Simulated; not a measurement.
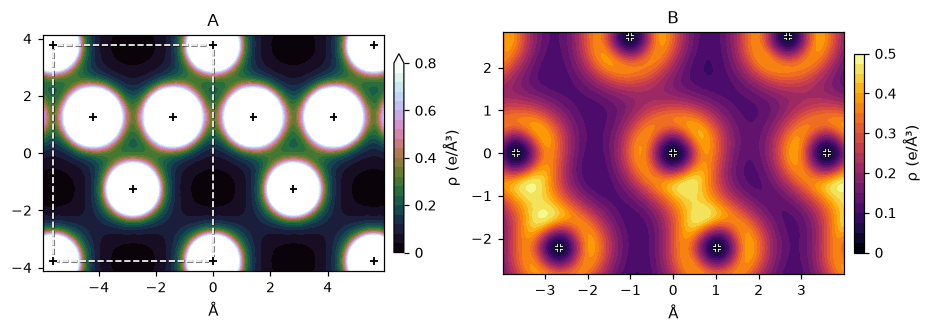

The valence charge density (pseudo) of 2 systems, each on a plane through atoms (crosses mark nuclei in the plane).

Level of theory: DFT r2SCAN, scalar-relativistic, plane waves, PAW.

System 1: Si, the (111) plane of the conventional cell. Space group P1; a structure from a database of computed crystals, not necessarily the ambient phase; changed on purpose from its base cell (all atoms moved at random, sigma 0.05 A a component, cell strained at random, sigma 0.01); not relaxed (largest force 0.6 eV/Å).

```yaml
crystal:
  lattice:
    - [-0.00998, 4.93955, -0.03281]
    - [4.58493, 2.46042, -0.01554]
    - [-0.00101, 0.03591, -5.41518]
  atoms:
    - { symbol: Si, position: [0.51268, 0.99046, 0.23329] }
    - { symbol: Si, position: [0.49823, 0.00389, 0.75798] }
    - { symbol: Si, position: [0.99184, 0.00308, 0.72538] }
    - { symbol: Si, position: [0.99942, 0.00912, 0.27022] }
    - { symbol: Si, position: [0.28398, 0.44627, 0.50510] }
    - { symbol: Si, position: [0.77734, 0.44803, 0.01459] }
    - { symbol: Si, position: [0.71444, 0.55254, 0.49633] }
    - { symbol: Si, position: [0.22206, 0.54662, 0.99712] }
```

System 2: SnAu, the (110) plane of the conventional cell. Space group P6₃/mmc.

```cif
data_structure
_symmetry_space_group_name_H-M 'P 1'
_symmetry_Int_Tables_number 1
_cell_length_a 4.3553
_cell_length_b 4.3553
_cell_length_c 5.6070
_cell_angle_alpha 90.000
_cell_angle_beta 90.000
_cell_angle_gamma 120.000
_cell_volume 92.11
loop_
_atom_site_label
_atom_site_type_symbol
_atom_site_fract_x
_atom_site_fract_y
_atom_site_fract_z
_atom_site_occupancy
Sn1 Sn 0.33333 0.66667 0.25000 1
Sn2 Sn 0.66667 0.33333 0.75000 1
Au1 Au 0.00000 0.00000 0.00000 1
Au2 Au 0.00000 0.00000 0.50000 1
```

Q: Which map belongs to which system?

A: Panel A is system 2, SnAu: the plane holds Sn and Au. Au–Au (2.80 Å): ρ is about 0.33 e/Å³ halfway. Panel B is system 1, Si: the plane holds Si. Si–Si (2.45 Å): ρ is about 0.45 e/Å³ halfway.

Wall-clock times: r2SCAN single point (8 atoms), 32 s on 2 threads of Intel Xeon 6975P-C (Granite Rapids); r2SCAN cell relaxation (4 atoms), 4.4 min on one thread of Arm Neoverse V1. Launch command of the longer: `dft run input.yaml --threads 1 --pin off --max-ram 2560MiB --backend cpu --events-out ev --progress --plain --runs-dir out`. The times give a sense of scale, and aren't a controlled comparison. The hosts were shared with other jobs. The program was a development build.
